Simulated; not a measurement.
Take the following structure.

```
In Ga As
1.0
     4.14412    0.00000    0.00000
     0.00000    4.14412    0.00000
     0.00000    0.00000    5.90400
In Ga As
1 1 2
Direct
  0.50000 0.50000 0.50000
  0.00000 0.00000 0.00000
  0.00000 0.50000 0.76971
  0.50000 0.00000 0.23029
```

Question: What does this file describe?

Answer: The structure is one of InGaAs2. Its lattice is primitive tetragonal, its space group P-4m2 (No. 115). The cell comprises 1 formula unit: 1 In, 1 Ga, 2 As. Each In atom has four As in a tetrahedral arrangement at 2.61 Å around it. Each Ga atom is coordinated by four As in a tetrahedral arrangement at 2.48 Å. Each As atom has two In and two Ga in a tetrahedral arrangement (2.61 Å to In, 2.48 Å to Ga) around it. The bonds build a three-dimensional framework.

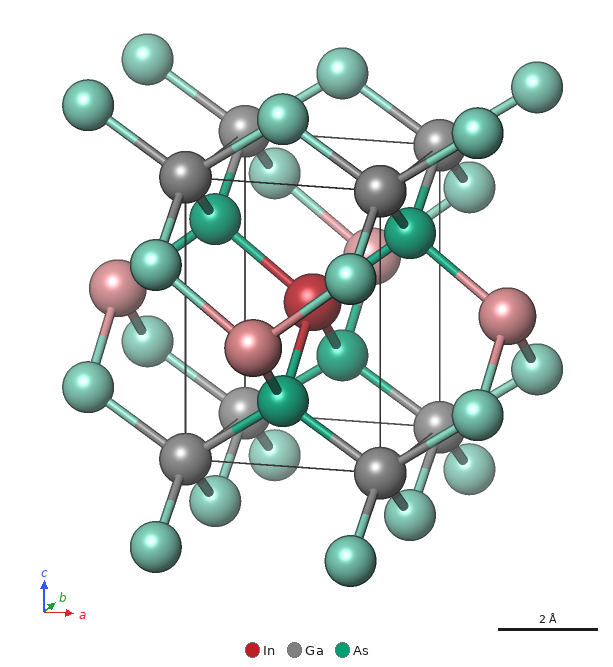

Figure: ball-and-stick view slightly off an axis. The edges of the conventional unit cell are marked. Outside the box, the atoms bonded to those within are drawn, in fainter colours.

Starting structure: a structure listed in the Materials Project. Earlier steps of the study, as a rule a relaxation of our own, may have changed the cell and positions, so they can lie some per cent off the listed ones. It was set up as input for a calculation with the program.

Time and hardware: the PBEsol single point behind this (12 atoms in its input) was stopped at its time limit after 2.7 min of wall time on 2 threads of Arm Neoverse V2, with a peak memory of 2.2 GiB. The command was `dft run input.yaml --threads 2 --pin off --max-ram 5120MiB --backend cpu --events-out ev --progress --plain --runs-dir out`. The host was shared, and the program was a development build.
